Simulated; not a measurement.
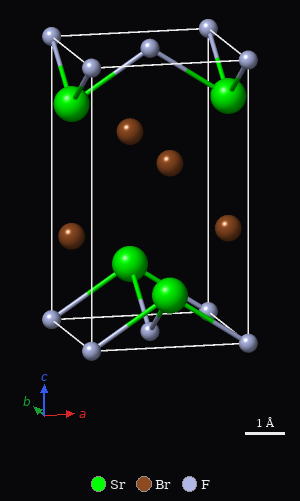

Phonons of solid SrBrF, at the zone centre. A ball-and-stick model of the cell of the calculation, seen slightly off an axis. Only the shorter bonds are drawn.

Level of theory: DFT PBE, scalar-relativistic, plane waves, PAW. (plane-wave cutoff 420 eV; k-point mesh 6 × 6 × 4; occupations gaussian; smearing width 0.05 eV; no spin polarisation)

Frequencies are those without the non-analytic (LO–TO) term.

Question: List the optical modes.

Answer: The calculation's cell holds 6 atoms, so there are 15 optical modes, in 10 levels. The optical modes span 3E_g + 2A₂u + 2E_u + 2A₁g + B₁g. No level is unstable.

| level | symmetry | frequency (cm⁻¹) | activity |
| --- | --- | --- | --- |
| 1 | E_g | 83 | Raman-active |
| 2 | A₂u | 86 | infrared-active |
| 3 | E_u | 93 | infrared-active |
| 4 | A₁g | 98 | Raman-active |
| 5 | E_g | 115 | Raman-active |
| 6 | A₁g | 155 | Raman-active |
| 7 | E_u | 196 | infrared-active |
| 8 | B₁g | 214 | Raman-active |
| 9 | E_g | 262 | Raman-active |
| 10 | A₂u | 277 | infrared-active |

The displacement patterns (one member of each degenerate set), 6 of the levels:

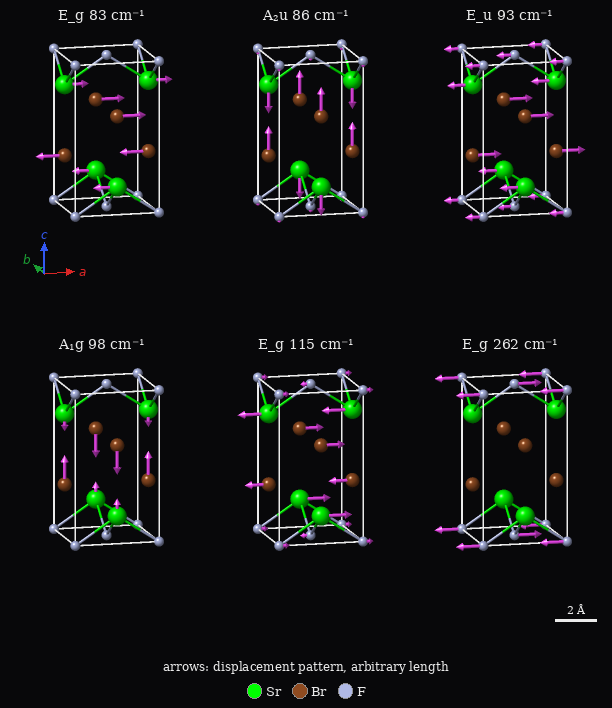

Cost: the PBE phonon run behind this took 53 s of wall time on 2 threads of Arm Neoverse V1, with a peak memory of 0.54 GiB. Command: `dft run input.yaml --threads 2 --pin off --max-ram 5120MiB --backend cpu --events-out ev --progress --plain --runs-dir out`. The host was shared, and the program was a development build.
